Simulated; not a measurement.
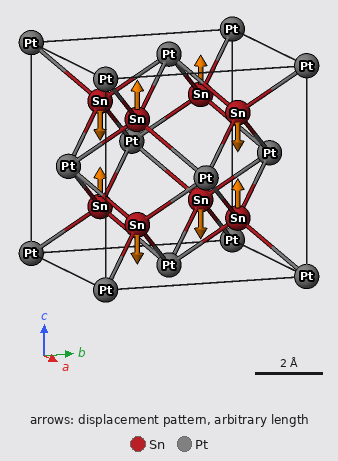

One vibrational mode of solid Sn2Pt at the zone centre. The orange arrows are the displacements of the atoms (eigenvector over the root of the mass), of arbitrary overall length and sign. The picture is a ball-and-stick view of the conventional cell (4 times the calculation's cell), seen slightly off an axis. Lengths and directions refer to the drawn axes.

Theory: DFT LDA, scalar-relativistic, plane waves, PAW.

Input file:
```yaml
crystal:
  lattice:
    - [0.0, 3.204080138, 3.204080138]
    - [3.204080138, 0.0, 3.204080138]
    - [3.204080138, 3.204080138, 0.0]
  atoms:
    - { symbol: Sn, position: [0.25, 0.25, 0.25] }
    - { symbol: Sn, position: [0.75, 0.75, 0.75] }
    - { symbol: Pt, position: [0.0, 0.0, 0.0] }
basis:
  ecutwfc: 420
kpoints:
  mp_grid: { grid: [12, 12, 12] }
hamiltonian:
  xc: lda
scf:
  occupations: { method: fermi_dirac, width: 0.15 }
output:
  eigenvalues: true
phonons:
  method: dfpt
  eigenvectors: true
```

Launched with:
```bash
dft run input.yaml --threads 1 --pin off --max-ram 3072MiB --backend cpu --events-out ev --progress --plain --runs-dir out
```

The frequencies depend somewhat on the k-mesh and the smearing.

**Describe the mode and give its frequency.**

This is the T₂g mode (triply degenerate; one member of the set is drawn) at 145 cm⁻¹, the highest optical level, Raman-active by symmetry. The Pt atoms stay at rest; atoms of one kind move against one another, with no net shift of their sublattice.

Run time: a run of the LDA phonon calculation behind this took 85 s on one thread of Arm Neoverse V2, with a peak memory of 1.1 GiB. The host was shared with other jobs. The program was a development build.
